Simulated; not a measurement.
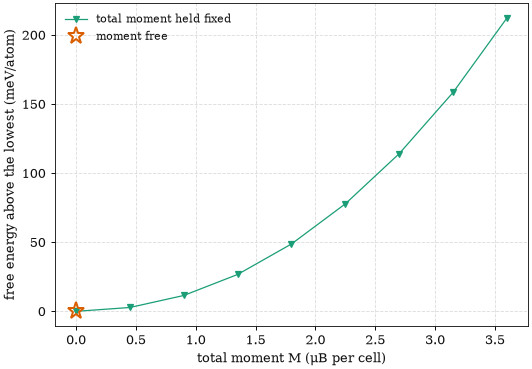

Fixed-spin-moment scan.
The run: TiNi (P2_1/m, 4 atoms in the cell), by DFT, LDA, PAW, plane waves, scalar-relativistic; cutoff 420 eV, 10×7×6 k-mesh, Fermi–Dirac smearing of 0.1 eV, collinear spins.

Question: What does the curve say about the magnetic state?

Answer: Among the held moments the energy is lowest at M = 0 μB. The best free run ends at M = 0.0 μB, at or below every held value. Antiparallel orders weren't tried, and these are the states found from these starts; lower ones may exist.

Time and hardware: 11 timed runs behind this (inputs of 4 atoms) took 11 to 35 s of wall time each (median 18 s), on 2 threads (processor not recorded). The program was a development build.
